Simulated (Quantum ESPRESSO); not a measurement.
# A series of single points on KTaO$_{3}$

System: KTaO$_{3}$ (Pm-3m, 5 atoms in the cell).
Method: Kohn-Sham DFT of a periodic cell, LDA, GBRV 1.5 LDA, no spin polarisation (Quantum ESPRESSO 7.5).

The 7 runs differ only in the geometry, by an even scaling of the cell at fixed fractional positions. The structure derives from an entry of the Crystallography Open Database.

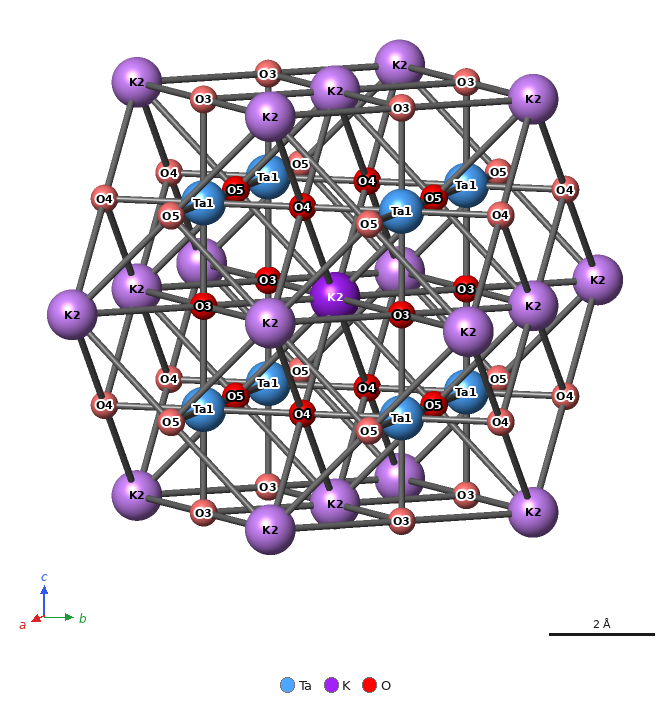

Figure 1. The structure of run 4 (ball-and-stick view of the cell of the calculation, seen slightly off an axis; neighbours outside the cell are drawn fainter; atoms are numbered from 1 in the order of the input).

## Input of run 4
```
&CONTROL
  calculation = 'scf'
  prefix = 'pwscf'
  outdir = './tmp'
  pseudo_dir = './pseudo'
  tstress = .true.
  disk_io = 'nowf'
/
&SYSTEM
  ibrav = 0
  nat = 5
  ntyp = 3
  ecutwfc = 56
  ecutrho = 448
  nbnd = 28
  occupations = 'smearing'
  smearing = 'fd'
  degauss = 0.00367493
/
&ELECTRONS
  conv_thr = 1d-09
  electron_maxstep = 120
  mixing_beta = 0.5
/
ATOMIC_SPECIES
Ta   180.9479 ta_lda_v1.uspp.F.UPF
K     39.0983 k_lda_v1.4.uspp.F.UPF
O     15.9990 o_lda_v1.2.uspp.F.UPF
CELL_PARAMETERS angstrom
   3.9883000000    0.0000000000    0.0000000000
   0.0000000000    3.9883000000    0.0000000000
   0.0000000000    0.0000000000    3.9883000000
ATOMIC_POSITIONS crystal
Ta     0.0000000000    0.0000000000    0.0000000000
K      0.5000000000    0.5000000000    0.5000000000
O      0.0000000000    0.0000000000    0.5000000000
O      0.0000000000    0.5000000000    0.0000000000
O      0.5000000000    0.0000000000    0.0000000000
K_POINTS automatic
7 7 7 0 0 0
```

Command:
```bash
OMP_NUM_THREADS=1 mpirun -n 2 pw.x -nk 2 -in pw.in > pw.out
```

Run 5 differs from it as follows:
```diff
-   3.9883000000    0.0000000000    0.0000000000
-   0.0000000000    3.9883000000    0.0000000000
-   0.0000000000    0.0000000000    3.9883000000
+   4.0147133525    0.0000000000    0.0000000000
+   0.0000000000    4.0147133525    0.0000000000
+   0.0000000000    0.0000000000    4.0147133525
```

## Results, with one run withheld

| run | volume per atom (Å³) | free energy per atom, from the lowest run given (meV) | pressure (GPa) | gap on the mesh (eV) |
| --- | --- | --- | --- | --- |
| 1 | 11.927 | 12.68 | 8.89 | 2.26 |
| 2 | 12.180 | 2.46 | 3.68 | 2.22 |
| 3 | 12.434 | 0.00 | −0.96 | 2.17 |
| 4 | 12.688 | 4.52 | −5.12 | 2.13 |
| 5 | 12.942 | ? | ? | ? |
| 6 | 13.196 | 31.62 | −12.14 | 2.05 |
| 7 | 13.449 | 52.93 | −15.09 | 2.00 |

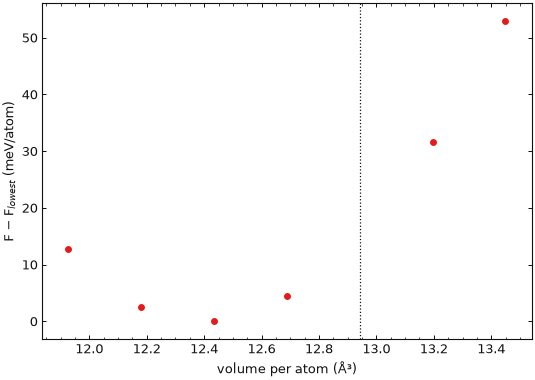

Figure 2. Free energy per atom of the runs given; the dotted line marks run 5.

Estimate the energy of run 5 from the others.

A cubic polynomial in V^(−2/3) (the Birch–Murnaghan form), fitted to the 6 runs given, misses them by at most 0.01 meV per atom. With x = V^(−2/3) − 0.18442 Å⁻², it reads F = 2.82 − 2514.8 x + 5.4132e+05 x² + 5.4172e+05 x³ (meV per atom). At run 5 it gives 15.27 meV per atom, and the run itself gives 15.30. The slope of the fit gives a pressure −dF/dV of −8.62 GPa there, and the run prints −8.83 GPa. The two needn't agree exactly: the fit is approximate, and the printed stress is taken on a finite basis. The fit has its minimum at 12.393 Å³ per atom, where V d²F/dV² gives 218 GPa: the bulk modulus at this level, since symmetry fixes the shape and the positions. The gap on the mesh goes, without turning, from 2.26 eV in run 1 to 2.00 eV in run 7; run 5 has 2.09 eV. These are gaps of this functional on this mesh, which can miss the band edges; they aren't the measured gap.

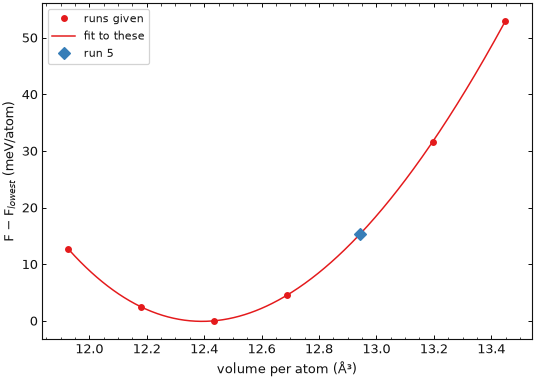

Figure 3. The fit and the withheld run.

## Some lines of the output (run 5)
```
[...]
     total energy              =    -296.32360335 Ry
     total energy              =    -296.32901041 Ry
     total energy              =    -296.32952544 Ry
     total energy              =    -296.32997161 Ry
     total energy              =    -296.32999102 Ry
     total energy              =    -296.33000089 Ry
     total energy              =    -296.33000071 Ry
     total energy              =    -296.33000096 Ry
     total energy              =    -296.33000098 Ry
     the Fermi energy is     9.1921 ev
!    total energy              =    -296.33000098 Ry
     The total energy is F=E-TS. E is the sum of the following terms:
     Computing stress (Cartesian axis) and pressure
          total   stress  (Ry/bohr**3)                   (kbar)     P=      -88.30
```

Notes on the run: negative rho. Spin–orbit coupling is left out, which matters for Ta.

Timing: 7 timed runs behind this (LDA single point; inputs of 5 atoms) took 26 to 31 s of wall time each (median 30 s), on 2 MPI ranks of Arm Neoverse V2. The hosts were shared, so the times are rough.
